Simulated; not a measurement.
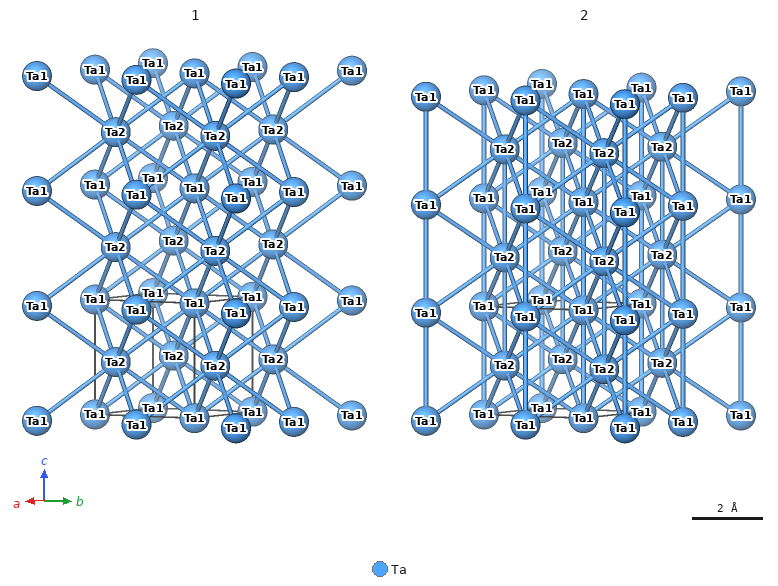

Two geometries of a crystal of Ta (set up in Im-3m): one is the relaxed structure, the other was perturbed away from it. Style: ball-and-stick. Shown: the cell of the calculation, repeated 2 × 2 × 3 with one cell outlined, from a free direction.

Theory: DFT PBE, scalar-relativistic, plane waves, PAW. Settings: plane-wave cutoff 420 eV; k-point mesh 16 × 16 × 16; occupations gaussian; smearing width 0.1 eV; no spin polarisation.

### Which is the distorted one, and what does the distortion cost?

Structure 2 is the perturbed one. Strain along c alone, −6.0 %, is applied. Symmetry leaves the atoms no freedom, so this is a single point. Near-neighbour distances before and after: Ta–Ta 3.319 → 3.120 Å, Ta–Ta 2.874 → 2.818 Å. The space group (tolerance 0.01 Å) goes from Im-3m (No. 229) to I4/mmm (No. 139). Energy change: +61.2 meV per atom. Pressure: 0.1 GPa before, 14.0 GPa after. The principal stresses (compression positive) are 18.6 GPa along c and 11.7 GPa across it. All forces vanish by symmetry.

Of two of the runs behind this (PBE single point; inputs of 2 atoms), the shorter took 2.4 s of wall time and the longer 16 s, on one thread of AMD EPYC 7R43 (Zen 3) or Intel Xeon 6975P-C (Granite Rapids). The hosts were shared, so the times are rough. The program was a development build.
